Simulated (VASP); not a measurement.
System: K4ZnP2.

```
Zn P K
1.0
    -2.87518    4.97996    0.00000
     2.87518    4.97996    0.00000
     0.00000    3.31997   -8.83299
Zn P K
1 2 4
Direct
  0.99770 0.01065 0.99699
  0.09841 0.01011 0.74690
  0.92207 0.94451 0.24123
  0.35819 0.33845 0.90753
  0.64881 0.64612 0.12911
  0.21895 0.24429 0.36163
  0.76167 0.78928 0.61616
```

Space group P1; not relaxed (largest force 1.1 eV/Å).

These are results of Kohn-Sham DFT of a periodic cell, PBEsol, VASP PAW PBE potentials, recommended in VASP, not measurements.

> What will maps of the valence pseudo-density and electron localisation function show?

Zn–P (2.16 Å): ρ is about 0.66 e/Å³ halfway; the ELF peaks at about 0.80 in the valence shell of P, 0.8 Å from its nucleus, and is about 0.65 at the midpoint.
K–Zn (3.23 Å): ρ at the midpoint is about 0.07 e/Å³; the ELF is about 0.05 at the midpoint; no localised pair shows between them.
K–P (3.33 Å): ρ at the midpoint is about 0.09 e/Å³; the ELF peaks at about 0.85 in the valence shell of P, 0.9 Å from its nucleus, and drops to about 0.05 between the two atoms (no localised pair shows between them).
K–P (3.37 Å): the density is about 0.1 e/Å³ at the midpoint, with its minimum of 0.09 e/Å³ about 1.5 Å from K; the ELF peaks at about 0.80 in the valence shell of P, 0.9 Å from its nucleus, and drops to about 0.05 between the two atoms; no shared electron pair shows on this line.

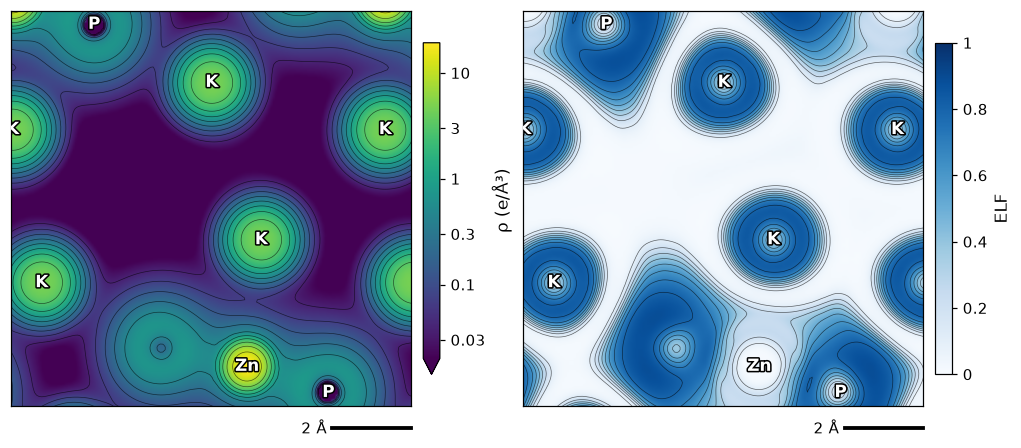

Computed valence pseudo-density and electron localisation function on the (11̄0) plane of the conventional cell, in this order. Atoms just off the plane (P, 0.3 Å away) can leave unmarked features too.

The density is the valence pseudo-density of a PAW calculation; it isn't the true density close to the nuclei.

Run time: the PBEsol single point behind this (7 atoms in its input) took 10 min of wall time on one MPI rank of Intel Xeon 6975P-C (Granite Rapids). Launch command: `mpirun -np 1 vasp_std > vasp.out`. The host was shared with other jobs.
